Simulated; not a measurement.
## W3Si: single-point calculation

- system: W3Si (I4mm, 8 atoms in the cell)
- method: DFT PBE, scalar-relativistic, plane waves, PAW, no spin polarisation

The structure derives from a Materials Project entry. It belongs to a series of runs on one base structure; here: mode 22 (249.2 1/cm) frozen in, largest displacement +0.125 A. Figures and captions count atoms from 1; the log counts them from 0 in places.

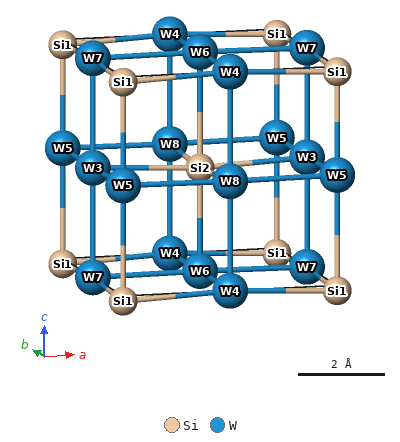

The input geometry (ball-and-stick view of the cell of the calculation, set on other vectors, seen slightly off an axis; atoms are numbered from 1 in the order of the input). An atom can appear more than once, as a periodic image. Near neighbours in the periodic cell (some may lie outside the picture): Si has 6 W at 2.46 to 2.75 Å; W has 2 Si at 2.46 to 2.75 Å and 4 W at 2.60 Å.

## Input file
```yaml
crystal:
  lattice:
    - [0.0, -5.2075323816, 0.0]
    - [-5.2075323816, 0.0, 0.0]
    - [0.0, 0.0, -5.2075323816]
  atoms:
    - { symbol: Si, position: [-0.0240036914, 0.0, 0.0] }
    - { symbol: Si, position: [0.4759963086, 0.5, 0.5] }
    - { symbol: W, position: [0.4996205845, 0.5, 0.0] }
    - { symbol: W, position: [0.9996205845, 1.0, 0.5] }
    - { symbol: W, position: [0.5044258439, 0.0, 0.0] }
    - { symbol: W, position: [0.0044258439, 0.5, 0.5] }
    - { symbol: W, position: [-0.0003794155, 0.5, 0.0] }
    - { symbol: W, position: [0.4996205845, 0.0, 0.5] }
basis:
  ecutwfc: 420
kpoints:
  mp_grid: { grid: [10, 10, 10] }
hamiltonian:
  xc: pbe
scf:
  occupations: { method: gaussian, width: 0.15 }
output:
  forces: true
  stress: true
  eigenvalues: true
  write_density: true
  write_potential: true
  elf: true
  volumetric_format: npy
```

Machine: 2 threads of Arm Neoverse V2, 24 GiB of memory available, shared host.

Run as:
```bash
dft run input.yaml --threads 2 --pin off --max-ram 5120MiB --backend cpu --events-out ev --progress --plain --runs-dir out
```

## The program's output
```
Engine: dft, aarch64-unknown-linux-gnu
Pseudopotentials: kind: paw
Pseudopotential: Si, paw, valence charge 4, recommended cutoff 420 eV (normal), Si.paw
Pseudopotential: W, paw, valence charge 14, recommended cutoff 420 eV (normal), W.paw
Functional definition: PBE
  parameter kappa = 0.804
  parameter beta = 0.06672455060314922
  exchange = pbe_x(kappa = kappa, mu = beta*pi^2/3)
  correlation = pbe_c(beta = beta)
Crystal: 8 atoms, lattice volume = 141.220 Å³
Basis set: ecut = 420 eV, 2777 PW (Γ), exchange–correlation on 72×72×72 points (8 copies of the dense FFT grid, shifted against one another)
Bands: 56, of which v1, the nominal top of the filled ones, is band 46 counted from 1 (45 counted from 0)
Symmetry: 16 space group operations
Space group: I4mm (ITA 107), of the structure as read, at distance tolerance 5.2e-5 Å
k-points: 126 of 1000 (time reversal used)
Non-local potential: Si, projectors of the file, l = 0: 2, l = 1: 2, l = 2: 2
Non-local potential: W, projectors of the file, l = 0: 3, l = 1: 2, l = 2: 2, l = 3: 1
PAW form: soft (Blöchl's): semilocal exchange-correlation on the pseudo side does not see the compensation charge
PAW one-centre angular grid: Si, 110 points (default); XC on 64 Gauss nodes
PAW one-centre angular grid: W, 590 points (default); XC on 64 Gauss nodes
Initial density: superposition of atomic densities (neutral atoms: chi_scale 0, normalization atom), corrected by the library's trained network
Initial wavefunctions: pseudopotential atomic-orbital guess
Functional: x = pbe(κ = 0.804, μ = 0.2195149727645171), c = pbe(β = 0.06672455060314922)
SCF iter   1: F=—  HF=-63569.709514 eV  |F-HF|=—  |Δ(HF+E_count)|=         —  Δρ=5.48e-3  dr2=4.56e-2  ethr=1.77e-3  ⟨swp⟩=5.4  Hψ=26811  notcnv=0
preconditioner: auto → Kerker (q_TF=auto, 2.540 Å⁻¹)  [metal: Δε(μ)=0.002 eV  Ē_g=4.609 eV  σ=0.150 eV  W_gap=0.01  n_scr=32 (ndim 8)  ℏωp=20.7 eV  f_vac=0.000  D(μ)=9.59/eV (n_scr^D=92)]
SCF iter   2: F=—  HF=-63569.703693 eV  |F-HF|=—  |Δ(HF+E_count)|=   5.82e-3  Δρ=3.10e-3  dr2=1.47e-2  ethr=4.95e-5  ⟨swp⟩=1.0  Hψ=8192  notcnv=0  defer=1
SCF iter   3: F=—  HF=-63569.701843 eV  |F-HF|=—  |Δ(HF+E_count)|=   1.85e-3  Δρ=2.81e-4  dr2=6.92e-5  ethr=1.60e-5  ⟨swp⟩=2.0  Hψ=9686  notcnv=0  defer=1
SCF iter   4: F=—  HF=-63569.701667 eV  |F-HF|=—  |Δ(HF+E_count)|=   1.76e-4  Δρ=5.47e-5  dr2=4.31e-6  ethr=7.52e-8  ⟨swp⟩=2.0  Hψ=12346  notcnv=0  defer=1
SCF iter   5: F=—  HF=-63569.701667 eV  |F-HF|=—  |Δ(HF+E_count)|=   1.42e-7  Δρ=1.04e-5  dr2=1.02e-7  ethr=4.68e-9  ⟨swp⟩=2.0  Hψ=9632  notcnv=0  defer=1
SCF iter   6: F=-63569.701667 eV  HF=-63569.701667 eV  |F-HF|=1.23e-9  |Δ(HF+E_count)|=   3.08e-8  Δρ=1.95e-6  dr2=3.81e-9  ethr=1.09e-10  ⟨swp⟩=12.6  Hψ=47155  notcnv=0
SCF 1 converged in 6 iterations: F = -63569.701667 eV  dr2 = 3.81e-9
  greatest PAW one-centre occupation: 1.000 electrons in one spin orbital (limit 2), on the W atom at site 5 (counted from 0), in its partial waves of l = 0
```

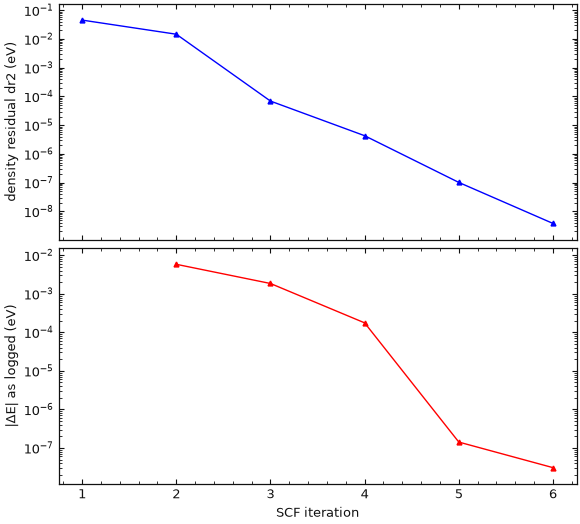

Convergence of the self-consistent field: density residual dr2 and size of the energy change against the SCF iteration. The residual falls at every step.

```
SCF converged after 6 iterations
Free energy (F): -63569.701667 eV
Harris-Foulkes:  -63569.701667 eV  (|F-HF|=1.23e-9)
Internal energy: -63569.593639 eV  (E = F + TS)
E sigma→0 (E₀):  -63569.647653 eV
Entropy (-TS):   -0.108027 eV (-13.503 meV/atom)
Fermi energy:    16.740952 eV
--- Per-component energies (eV) ---
  E_band       = -860.705277
  E_kinetic    = 2773.711245
  E_local      = -5358.395676  (includes V_loc(G=0)·N_el)
  E_nonlocal   = 69.860742
  E_hartree    = 1963.692378
  E_xc         = -1704.214160
  E_vxc        = -1516.385513  (∫ρ·V_xc dr)
  E_paw        = -52402.889672  (= ΣΔE_a)
  E_vpaw       = -756.879443  (= ΣTr[D̂ρ^β])
  E_aug_tail   = -0.000347  (compensation charges beyond the density's cutoff)
  E_ewald      = -8911.358149
  E_smearing   = -0.108027  (= −TS)
  E_closure    = -0.000000  (closes the sum)
  Σ components = -63569.701667   (vs F -63569.701667, Δ=0.00e0)
--- Forces (eV/Å), atoms counted from 1 ---
  atom   1  Si     0.00000000    -0.90689944     0.00000000
  atom   2  Si     0.00000000    -0.90689944     0.00000000
  atom   3  W      0.00000000    -0.07743415    -0.00000000
  atom   4  W      0.00000000    -0.07743415    -0.00000000
  atom   5  W      0.00000000     1.06176808    -0.00000000
  atom   6  W      0.00000000     1.06176808    -0.00000000
  atom   7  W      0.00000000    -0.07743415     0.00000000
  atom   8  W      0.00000000    -0.07743415     0.00000000
  max |Σ_I F_I| component: 7.00e-7 eV/Å
--- Stress (GPa, compression-positive) ---
        0.114393       0.000000       0.000000
        0.000000       2.648761       0.000000
        0.000000       0.000000       0.114393
  P = ⅓ Tr σ = 0.9592 GPa (9.592 kbar)
--- Band table (eV; the first three rows and the last of 126) ---
  k-point 0: bands = ["-57.1657", "-57.1177", "-57.0994", "-57.0092", "-56.9885", "-56.9461", "-22.0224", "-22.0157", "-22.0157", "-21.9838", "-21.9754", "-21.9754", "-21.4410", "-21.4410", "-21.4156", "-21.4035", "-21.4035", "-21.3793", "-20.6350", "-20.6293", "-20.6264", "-20.6264", "-20.6211", "-20.6211", "6.3883", "7.9022", "12.0710", "12.0710", "12.0999", "12.1000", "12.1012", "12.1913", "12.9533", "12.9587", "13.4024", "13.6307", "13.6307", "13.7416", "14.0316", "14.1091", "14.1091", "16.2484", "16.4572", "16.4572", "16.7348", "16.7781", "17.1943", "17.4055", "17.8833", "17.8833", "17.8846", "18.6826", "18.6829", "18.6829", "20.2924", "20.2924"]
  k-point 1: bands = ["-57.1640", "-57.1178", "-57.0975", "-57.0093", "-56.9901", "-56.9479", "-22.0209", "-22.0141", "-21.9860", "-21.9842", "-21.9757", "-21.9448", "-21.4420", "-21.4407", "-21.4153", "-21.4049", "-21.4024", "-21.3806", "-20.6621", "-20.6563", "-20.6351", "-20.6296", "-20.6265", "-20.6215", "6.4529", "7.9289", "11.9698", "12.0909", "12.0945", "12.1465", "12.2146", "12.2150", "12.9600", "13.0435", "13.4467", "13.5058", "13.5475", "13.7267", "13.9236", "14.2310", "14.2373", "15.7451", "16.2755", "16.4517", "16.7339", "17.0335", "17.3155", "17.8968", "17.9262", "17.9292", "17.9899", "18.6452", "18.6560", "18.6619", "20.1507", "20.1606"]
  k-point 2: bands = ["-57.1592", "-57.1192", "-57.0911", "-57.0116", "-56.9926", "-56.9530", "-22.0166", "-22.0096", "-21.9852", "-21.9768", "-21.9004", "-21.8552", "-21.4450", "-21.4396", "-21.4141", "-21.4089", "-21.3987", "-21.3842", "-20.7648", "-20.7570", "-20.6353", "-20.6307", "-20.6267", "-20.6225", "6.6405", "7.9883", "11.6466", "12.1169", "12.1659", "12.2651", "12.2697", "12.5004", "12.9741", "13.2834", "13.3054", "13.3795", "13.6003", "13.6429", "13.7122", "14.5341", "14.5412", "15.0089", "16.2709", "16.4434", "16.7095", "17.2199", "17.5427", "17.9441", "18.0020", "18.0402", "18.4382", "18.4505", "18.5996", "18.9591", "19.8621", "19.8734"]
  k-point 125: bands = ["-57.0646", "-57.0646", "-57.0646", "-57.0646", "-57.0353", "-57.0353", "-21.4811", "-21.4811", "-21.4104", "-21.4104", "-21.3936", "-21.3936", "-21.3563", "-21.3563", "-21.3515", "-21.3515", "-21.3515", "-21.3515", "-21.3240", "-21.3240", "-21.3091", "-21.3091", "-21.3091", "-21.3091", "9.1011", "9.1011", "11.4885", "11.4885", "11.4885", "11.4885", "11.5355", "11.5355", "15.3679", "15.3679", "15.3972", "15.3972", "15.3972", "15.3972", "15.7905", "15.7905", "15.7990", "15.7990", "15.7990", "15.7990", "15.9085", "15.9085", "16.6781", "16.6781", "16.6817", "16.6817", "17.7200", "17.7200", "17.7200", "17.7200", "17.7254", "17.7254"]
```

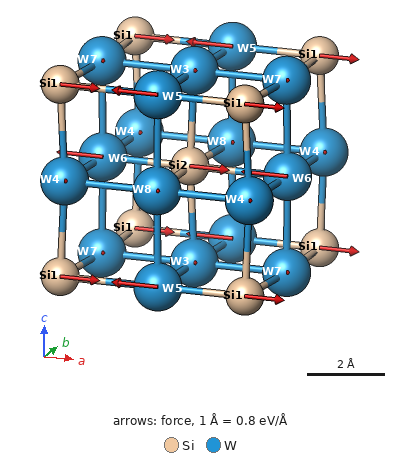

Forces on the atoms as red arrows (ball-and-stick view of the cell of the calculation, seen slightly off an axis; atoms are numbered from 1 in the order of the input). The largest act on W5, W6 (1.06 eV/Å); Si1, Si2 (0.91 eV/Å). The geometry is not a stationary point of this energy.

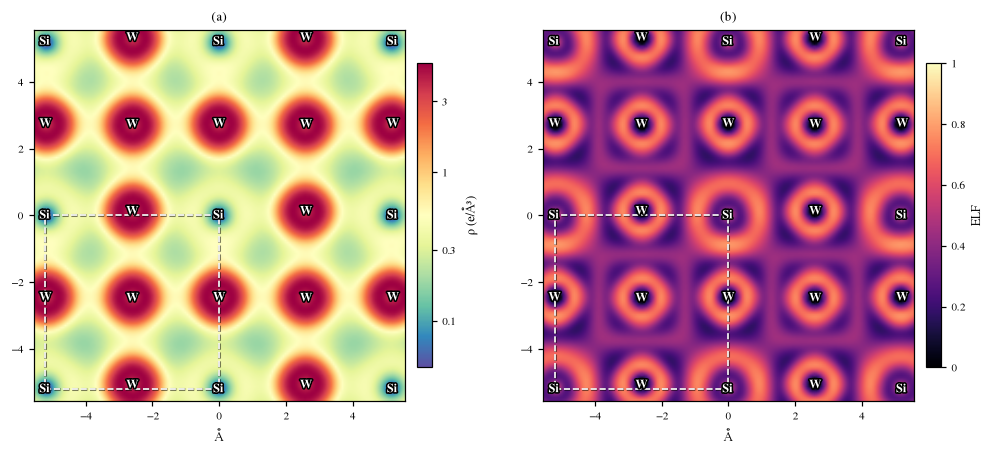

(a) valence electron density; (b) ELF on the (010) plane of the conventional cell. Si–W (2.46 Å): ρ is about 0.54 e/Å³ halfway; the ELF is about 0.55 at the midpoint. W–W (2.60 Å): ρ is about 0.55 e/Å³ halfway; the ELF is about 0.45 at the midpoint; no shared electron pair. Si–W (2.61 Å): ρ is about 0.4 e/Å³ halfway; the ELF is about 0.45 at the midpoint. Si–W (2.75 Å): ρ is about 0.31 e/Å³ halfway; the ELF is about 0.40 at the midpoint. Away from the nuclei the density in this plane falls to 0.18 e/Å³ at its lowest. The strong features right at W lie inside the PAW spheres (semicore, d or f shells) and say nothing about bonding. The plotted fields are those of the smooth pseudo-waves, so they aren't physical inside the PAW spheres.

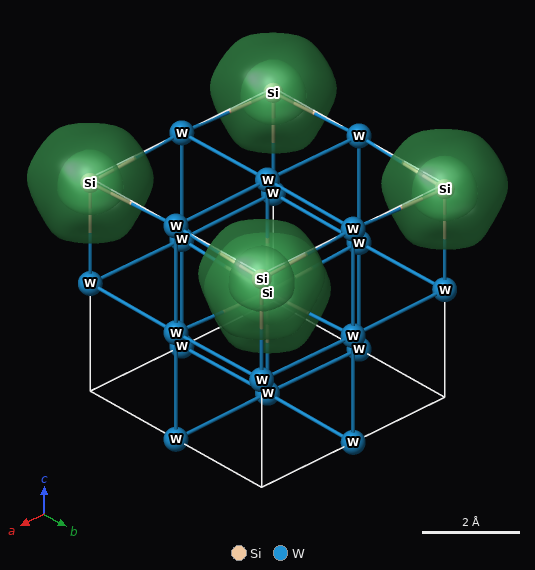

Isosurface of the ELF at 0.55 (green), seen at an oblique angle. Core shells and regions of very low density are left out. Sticks mark near contacts. The outline is the cell set on symmetry axes. Values along some short contacts: Si–W (2.46 Å): the ELF is about 0.55 at the midpoint. W–W (2.60 Å): the ELF is about 0.45 at the midpoint (no shared electron pair).

## Summary

```csv
quantity,value
outcome,converged
space group (tolerance 0.01 Å),I4mm (107)
electrons treated,92
free energy,−63569.7017 eV
Fermi energy,16.741 eV
gap on the k-point mesh,none (metallic)
pressure,0.96 GPa
largest force (length of the vector),1.062 eV/Å
wall time,45 s (CPU time 89 s)
peak memory,0.86 GiB
```

## Notes

Spin–orbit coupling is left out, which matters for W.
